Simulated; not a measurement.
Run report: Cr, geometry relaxation

Cr (Im-3m, 1 atom in the cell), computed with DFT PBE, scalar-relativistic, plane waves, PAW, no spin polarisation.

The structure derives from an entry of the Crystallography Open Database. Figures and captions count atoms from 1; the log counts them from 0 in places.

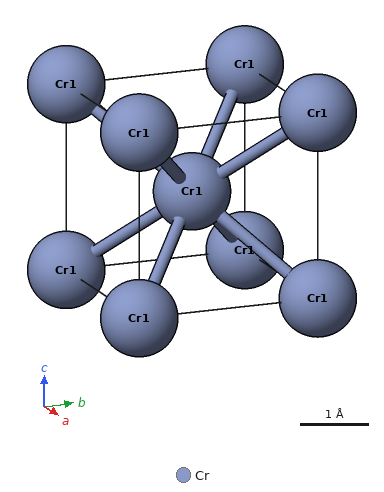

*The input geometry (ball-and-stick view of the cell 2 times as large as that of the calculation, set on its symmetry axes, seen slightly off an axis; atoms are numbered from 1 in the order of the input).*

Near neighbours in the crystal (not all of them lie inside the picture): Cr has 8 Cr at 2.47 Å.

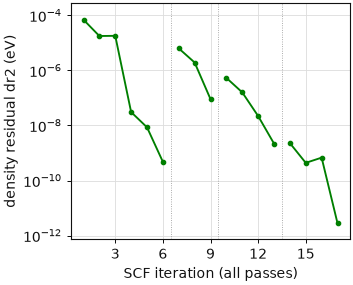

*Convergence of the self-consistent field: density residual dr2 against the SCF iteration. The dotted lines part the SCF passes of the relaxation: geometry steps, rejected trials and re-solves on a re-selected basis.*

The passes take 6, 3, 4 and 4 iterations.

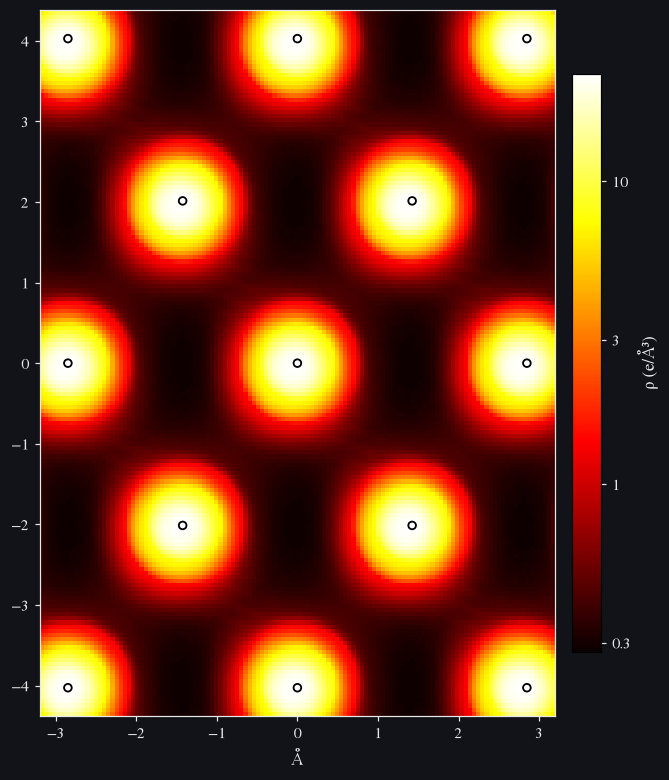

*Valence electron density on the (011̄) plane of the conventional cell. Circles mark the nuclei in the plane (Cr).*

The section cuts through Cr sites. Cr–Cr (2.47 Å): the density is about 0.38 e/Å³ at the midpoint. Away from the nuclei the density in this plane falls to 0.28 e/Å³ at its lowest. The fields are those of the smooth PAW valence density.

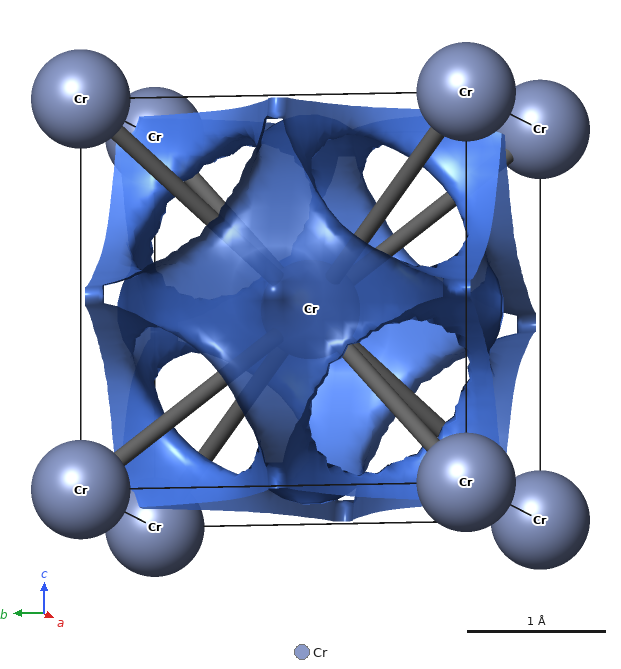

*Isosurface of the ELF at 0.4 (blue), seen at an oblique angle. Core shells and regions of very low density are left out. Sticks mark near contacts. The outline is the cell set on symmetry axes.*

Along the contacts the grid gives the following. Cr–Cr (2.47 Å): the ELF is about 0.30 at the midpoint (no shared electron pair).

The input and output of the run follow.

### The input
```yaml
crystal:
  lattice:
    - [-1.4248462202, 1.4248462202, 1.4248462202]
    - [1.4248462202, -1.4248462202, 1.4248462202]
    - [1.4248462202, 1.4248462202, -1.4248462202]
  atoms:
    - { symbol: Cr, position: [0.0, 0.0, 0.0] }
basis:
  ecutwfc: 420
kpoints:
  mp_grid: { grid: [20, 20, 20] }
hamiltonian:
  xc: pbe
scf:
  occupations: { method: gaussian, width: 0.1 }
output:
  forces: true
  stress: true
  eigenvalues: true
  write_density: true
  write_potential: true
  elf: true
  volumetric_format: npy
relax:
  adjacent_minimum: "off"
  f_tol: 0.005
  max_steps: 80
  cell: { stress_tol: 0.05 }
```

Launched with:
```bash
dft run input.yaml --threads 1 --pin off --max-ram 2560MiB --backend cpu --events-out ev --progress --plain --runs-dir out
```

### What the program printed
```
Engine: dft, aarch64-unknown-linux-gnu
Pseudopotentials: kind: paw
Pseudopotential: Cr, paw, valence charge 14, recommended cutoff 420 eV (normal), Cr.paw
Functional definition: PBE
  parameter kappa = 0.804
  parameter beta = 0.06672455060314922
  exchange = pbe_x(kappa = kappa, mu = beta*pi^2/3)
  correlation = pbe_c(beta = beta)
Crystal: 1 atoms, lattice volume = 11.571 Å³
Basis set: ecut = 420 eV, 225 PW (Γ), exchange–correlation on 36×36×36 points (8 copies of the dense FFT grid, shifted against one another)
Bands: 11, of which v1, the nominal top of the filled ones, is band 7 counted from 1 (6 counted from 0)
Symmetry: 48 space group operations
Space group: Im-3m (ITA 229), of the structure as read, at distance tolerance 2.3e-5 Å
k-points: 256 of 8000
Non-local potential: Cr, projectors of the file, l = 0: 3, l = 1: 2, l = 2: 3, l = 3: 1
PAW form: soft (Blöchl's): semilocal exchange-correlation on the pseudo side does not see the compensation charge
PAW one-centre angular grid: Cr, 590 points (default); XC on 64 Gauss nodes
Initial density: superposition of atomic densities (neutral atoms: chi_scale 0, normalization atom), corrected by the library's trained network
Initial wavefunctions: pseudopotential atomic-orbital guess
Functional: x = pbe(κ = 0.804, μ = 0.2195149727645171), c = pbe(β = 0.06672455060314922)
SCF iter   1: F=—  HF=-3377.738461 eV  |F-HF|=—  |Δ(HF+E_count)|=         —  Δρ=2.34e-3  dr2=7.01e-5  ethr=1.77e-3  ⟨swp⟩=4.0  Hψ=13768  notcnv=0
preconditioner: auto → none  [metal: Δε(μ)=0.015 eV  Ē_g=7.387 eV  σ=0.100 eV  W_gap=0.08  n_scr=0 (ndim 8)  ℏωp=26.7 eV  f_vac=0.000  D(μ)=0.70/eV (n_scr^D=12)]
SCF iter   2: F=—  HF=-3377.738832 eV  |F-HF|=—  |Δ(HF+E_count)|=   3.71e-4  Δρ=1.18e-3  dr2=1.79e-5  ethr=5.01e-7  ⟨swp⟩=2.2  Hψ=5885  notcnv=0
SCF iter   3: F=—  HF=-3377.738986 eV  |F-HF|=—  |Δ(HF+E_count)|=   1.54e-4  Δρ=4.70e-4  dr2=1.82e-5  ethr=1.28e-7  ⟨swp⟩=2.1  Hψ=4581  notcnv=0
iter 4 did not close the SCF: its close was put off for the readings that it lacked (scf_convergence_deferred on its scf_iter line)
SCF iter   4: F=-3377.738981 eV  HF=-3377.738981 eV  |F-HF|=2.48e-8  |Δ(HF+E_count)|=   5.07e-6  Δρ=2.65e-5  dr2=3.07e-8  ethr=1.28e-7  ⟨swp⟩=2.8  Hψ=4432  notcnv=0
iter 5 did not close the SCF: its close was put off for the readings that it lacked (scf_convergence_deferred on its scf_iter line)
SCF iter   5: F=-3377.738981 eV  HF=-3377.738981 eV  |F-HF|=5.03e-9  |Δ(HF+E_count)|=   3.08e-9  Δρ=1.07e-5  dr2=8.60e-9  ethr=2.20e-10  ⟨swp⟩=2.0  Hψ=4587  notcnv=0
SCF iter   6: F=-3377.738981 eV  HF=-3377.738981 eV  |F-HF|=3.00e-10  |Δ(HF+E_count)|=  7.54e-10  Δρ=2.50e-6  dr2=4.78e-10  ethr=6.14e-11  ⟨swp⟩=4.2  Hψ=11702  notcnv=0
SCF 1 converged in 6 iterations: F = -3377.738981 eV  dr2 = 4.78e-10
  greatest PAW one-centre occupation: 1.000 electrons in one spin orbital (limit 2), on the Cr atom at site 0 (counted from 0), in its partial waves of l = 0
relax step   1: F+E_penalty+E_count = -3377.73898105 eV  Δ(F+E_penalty+E_count) = +0.000e0 eV  max|allowed force component| = 0.000e0 eV/Å  Δτ_max = 0.0000 Å  P = -0.508 GPa  Ω = 11.571 Å³  (6 SCF iters, dr2 threshold 1.00e-7 eV, accepted)
Crystal: 1 atoms, lattice volume = 11.552 Å³
Initial density: handed on by an earlier stage of this run
Initial wavefunctions: those handed on with the density
iter 1 solved again at ethr=4.19e-8 eV; its pass at ethr=3.10e-3 eV (dr2=5.87e-6 eV) is discarded
SCF iter   1: F=—  HF=-3377.739026 eV  |F-HF|=—  |Δ(HF+E_count)|=         —  Δρ=2.50e-4  dr2=6.37e-6  ethr=4.19e-8  ⟨swp⟩=1.3  Hψ=15876  notcnv=0
preconditioner: auto → none  [metal: Δε(μ)=0.014 eV  Ē_g=7.401 eV  σ=0.100 eV  W_gap=0.08  n_scr=0 (ndim 8)  ℏωp=26.8 eV  f_vac=0.000  D(μ)=0.69/eV (n_scr^D=12)]
SCF iter   2: F=—  HF=-3377.739027 eV  |F-HF|=—  |Δ(HF+E_count)|=   1.01e-6  Δρ=1.80e-4  dr2=1.95e-6  ethr=4.19e-8  ⟨swp⟩=2.3  Hψ=4367  notcnv=0
SCF iter   3: F=-3377.739027 eV  HF=-3377.739027 eV  |F-HF|=9.12e-8  |Δ(HF+E_count)|=   5.10e-7  Δρ=4.88e-5  dr2=9.09e-8  ethr=7.14e-10  ⟨swp⟩=4.9  Hψ=14386  notcnv=0
SCF 2 converged in 3 iterations: F = -3377.739027 eV  dr2 = 9.09e-8
relax step   2: F+E_penalty+E_count = -3377.73902683 eV  Δ(F+E_penalty+E_count) = -4.578e-5 eV  max|allowed force component| = 0.000e0 eV/Å  Δτ_max = 0.0000 Å  P = -0.090 GPa  Ω = 11.552 Å³  energy of the carried Pulay correction = +1.082e-5 eV  (3 SCF iters, dr2 threshold 1.00e-7 eV, accepted)
Crystal: 1 atoms, lattice volume = 11.548 Å³
iter 1 solved again at ethr=3.66e-9 eV; its pass at ethr=3.10e-3 eV (dr2=5.13e-7 eV) is discarded
SCF iter   1: F=—  HF=-3377.739028 eV  |F-HF|=—  |Δ(HF+E_count)|=         —  Δρ=8.27e-5  dr2=5.38e-7  ethr=3.66e-9  ⟨swp⟩=1.1  Hψ=15669  notcnv=0
preconditioner: auto → none  [metal: Δε(μ)=0.010 eV  Ē_g=7.402 eV  σ=0.100 eV  W_gap=0.06  n_scr=0 (ndim 8)  ℏωp=26.8 eV  f_vac=0.000  D(μ)=0.69/eV (n_scr^D=12)]
SCF iter   2: F=—  HF=-3377.739030 eV  |F-HF|=—  |Δ(HF+E_count)|=   1.85e-6  Δρ=6.02e-5  dr2=1.60e-7  ethr=3.66e-9  ⟨swp⟩=2.6  Hψ=4381  notcnv=0
SCF iter   3: F=—  HF=-3377.739030 eV  |F-HF|=—  |Δ(HF+E_count)|=   1.99e-8  Δρ=2.03e-5  dr2=2.21e-8  ethr=1.15e-9  ⟨swp⟩=2.9  Hψ=4442  notcnv=0
SCF iter   4: F=-3377.739030 eV  HF=-3377.739030 eV  |F-HF|=3.86e-9  |Δ(HF+E_count)|=   2.57e-8  Δρ=8.16e-6  dr2=2.20e-9  ethr=1.45e-10  ⟨swp⟩=5.9  Hψ=11679  notcnv=0
SCF 3 converged in 4 iterations: F = -3377.739030 eV  dr2 = 2.20e-9
relax step   3: F+E_penalty+E_count = -3377.73903039 eV  Δ(F+E_penalty+E_count) = -3.560e-6 eV  max|allowed force component| = 0.000e0 eV/Å  Δτ_max = 0.0000 Å  P = -0.003 GPa  Ω = 11.548 Å³  energy of the carried Pulay correction = +1.316e-5 eV  (4 SCF iters, dr2 threshold 2.04e-8 eV, accepted)
Initial wavefunctions: pseudopotential atomic-orbital guess (no wavefunctions were taken with the density)
iter 1 solved again at ethr=1.65e-9 eV; its pass at ethr=3.10e-3 eV (dr2=2.31e-7 eV) is discarded
SCF iter   1: F=—  HF=-3377.739017 eV  |F-HF|=—  |Δ(HF+E_count)|=         —  Δρ=8.50e-6  dr2=2.29e-9  ethr=1.65e-9  ⟨swp⟩=2.8  Hψ=21608  notcnv=0
preconditioner: auto → none  [metal: Δε(μ)=0.011 eV  Ē_g=7.402 eV  σ=0.100 eV  W_gap=0.06  n_scr=0 (ndim 8)  ℏωp=26.8 eV  f_vac=0.000  D(μ)=0.69/eV (n_scr^D=12)]
SCF iter   2: F=—  HF=-3377.739019 eV  |F-HF|=—  |Δ(HF+E_count)|=   1.76e-6  Δρ=3.66e-6  dr2=4.38e-10  ethr=1.64e-11  ⟨swp⟩=2.4  Hψ=3992  notcnv=0
SCF iter   3: F=—  HF=-3377.739019 eV  |F-HF|=—  |Δ(HF+E_count)|=   1.21e-9  Δρ=2.90e-6  dr2=6.78e-10  ethr=3.13e-12  ⟨swp⟩=2.0  Hψ=4615  notcnv=0
SCF iter   4: F=-3377.739019 eV  HF=-3377.739019 eV  |F-HF|=6.37e-12  |Δ(HF+E_count)|=  1.61e-10  Δρ=2.67e-7  dr2=2.81e-12  ethr=1.00e-12  ⟨swp⟩=3.2  Hψ=11521  notcnv=0
SCF 4 converged in 4 iterations: F = -3377.739019 eV  dr2 = 2.81e-12
relax step   4: F+E_penalty+E_count = -3377.73901883 eV  Δ(F+E_penalty+E_count) = +1.156e-5 eV  max|allowed force component| = 0.000e0 eV/Å  Δτ_max = 0.0000 Å  P = -0.003 GPa  Ω = 11.548 Å³  stress off target by 3.34e-3 GPa  SCF on the basis re-selected at this cell (its energy is not comparable with the rows above)  (4 SCF iters)
basis re-selected at this cell: Δ(F+E_penalty+E_count) = +1.156e-5 eV, ΔP = -0.001 GPa vs the last step (what re-selecting the basis moved, of the pressure what is left beyond the Pulay correction that the steps carried, after the strain that the cell walked since its last selection, with what the two solves' SCF thresholds leave and, on support functions, any second-order correction that the steps lacked; it is no measure of the basis error at this ecutwfc). This SCF's stress stands 3.34e-3 GPa from its target on what of the cell is left free (relax.cell.stress_tol is 5.00e-2 GPa) and its largest allowed force component is 0.00e0 eV/Å (relax.f_tol is 5.00e-3 eV/Å): within both
SCF converged after 4 iterations
Free energy (F): -3377.739019 eV
Harris-Foulkes:  -3377.739019 eV  (|F-HF|=6.37e-12)
Internal energy: -3377.735552 eV  (E = F + TS)
E sigma→0 (E₀):  -3377.737286 eV
Entropy (-TS):   -0.003467 eV (-3.467 meV/atom)
Fermi energy:    19.472385 eV
--- Per-component energies (eV) ---
  E_band       = -144.384274
  E_kinetic    = 343.450781
  E_local      = -1174.314890  (includes V_loc(G=0)·N_el)
  E_nonlocal   = 78.347581
  E_hartree    = 513.078902
  E_xc         = -140.287546
  E_vxc        = -179.009629  (∫ρ·V_xc dr)
  E_paw        = -1194.686828  (= ΣΔE_a)
  E_vpaw       = -239.016220  (= ΣTr[D̂ρ^β])
  E_aug_tail   = 0.000303  (compensation charges beyond the density's cutoff)
  E_ewald      = -1803.323856
  E_smearing   = -0.003467  (= −TS)
  E_closure    = 0.000000  (closes the sum)
  Σ components = -3377.739019   (vs F -3377.739019, Δ=0.00e0)
--- Forces (eV/Å), atoms counted from 1 ---
  atom   1  Cr     0.00000000     0.00000000     0.00000000
  max |Σ_I F_I| component: 1.36e-31 eV/Å
--- Stress (GPa, compression-positive) ---
       -0.003341      -0.000000      -0.000000
       -0.000000      -0.003341       0.000000
        0.000000       0.000000      -0.003341
  P = ⅓ Tr σ = -0.0033 GPa (-0.033 kbar)
--- Band table (eV; the first three rows and the last of 256) ---
  k-point 0: bands = ["-52.4453", "-23.2223", "-23.2223", "-23.2223", "11.5495", "18.5392", "18.5392", "18.5392", "20.6073", "20.6073", "41.7337"]
  k-point 1: bands = ["-52.4403", "-23.2459", "-23.2296", "-23.2225", "11.6596", "18.4962", "18.5326", "18.6144", "20.5581", "20.6104", "41.4492"]
  k-point 2: bands = ["-52.4257", "-23.3140", "-23.2506", "-23.2229", "11.9827", "18.3730", "18.5027", "18.8359", "20.4367", "20.6207", "40.6562"]
  k-point 255: bands = ["-52.0927", "-23.8565", "-23.8565", "-23.8565", "15.1161", "15.1161", "21.9177", "21.9177", "21.9177", "30.0225", "30.0225"]
--- Relaxed structure (3 steps of the walk, 3 accepted, 1 SCFs on fresh bases) ---
  F+E_penalty+E_count = -3377.73901883 eV   max|allowed force component| = 0.000e0 eV/Å   (the final SCF, on the basis selected at the relaxed cell)
  cell:  # Å, volume = 11.5481 Å³
    - [-1.4239150081397698, 1.4239150081397698, 1.4239150081397698]
    - [1.4239150081397698, -1.4239150081397698, 1.4239150081397698]
    - [1.4239150081397698, 1.4239150081397698, -1.4239150081397698]
  atoms:
    - { symbol: Cr, position: [0.0, 0.0, 0.0] }
```

### Trajectory as extended XYZ (Å, eV, eV/Å), 4 frames, from step=1 to step=4
```
1
Lattice="-1.4248 1.4248 1.4248 1.4248 -1.4248 1.4248 1.4248 1.4248 -1.4248" Properties=species:S:1:pos:R:3:forces:R:3 step=1 energy=-3377.73898 pressure_GPa=-0.51
Cr    0.0000    0.0000    0.0000    0.0000   0.0000   0.0000
1
Lattice="-1.4241 1.4241 1.4241 1.4241 -1.4241 1.4241 1.4241 1.4241 -1.4241" Properties=species:S:1:pos:R:3:forces:R:3 step=2 energy=-3377.73903 pressure_GPa=-0.09
Cr    0.0000    0.0000    0.0000    0.0000   0.0000   0.0000
1
Lattice="-1.4239 1.4239 1.4239 1.4239 -1.4239 1.4239 1.4239 1.4239 -1.4239" Properties=species:S:1:pos:R:3:forces:R:3 step=3 energy=-3377.73903 pressure_GPa=-0.00
Cr    0.0000    0.0000    0.0000    0.0000   0.0000   0.0000
1
Lattice="-1.4239 1.4239 1.4239 1.4239 -1.4239 1.4239 1.4239 1.4239 -1.4239" Properties=species:S:1:pos:R:3:forces:R:3 step=4 energy=-3377.73902 pressure_GPa=-0.00
Cr    0.0000    0.0000    0.0000    0.0000   0.0000   0.0000
```

### Results in brief

| quantity | value |
| --- | --- |
| outcome | converged |
| space group (tolerance 0.01 Å) | Im-3m (229) |
| electrons treated | 14 |
| free energy | −3377.7390 eV |
| Fermi energy | 19.472 eV |
| gap on the k-point mesh | none (metallic) |
| pressure | 0.00 GPa |
| final volume | 11.55 Å³ |
| largest force (length of the vector) at the end | under 0.001 eV/Å |
| final cell | a = 2.466 Å, b = 2.466 Å, c = 2.466 Å, α = 109.47°, β = 109.47°, γ = 109.47° |
| hardware | 1 thread of Arm Neoverse V2, 24 GiB of memory available, shared host |
| wall time | 7.5 s |
| peak memory | 0.32 GiB |

### Notes

The run has no spin polarisation, so a magnetic state may lie lower.
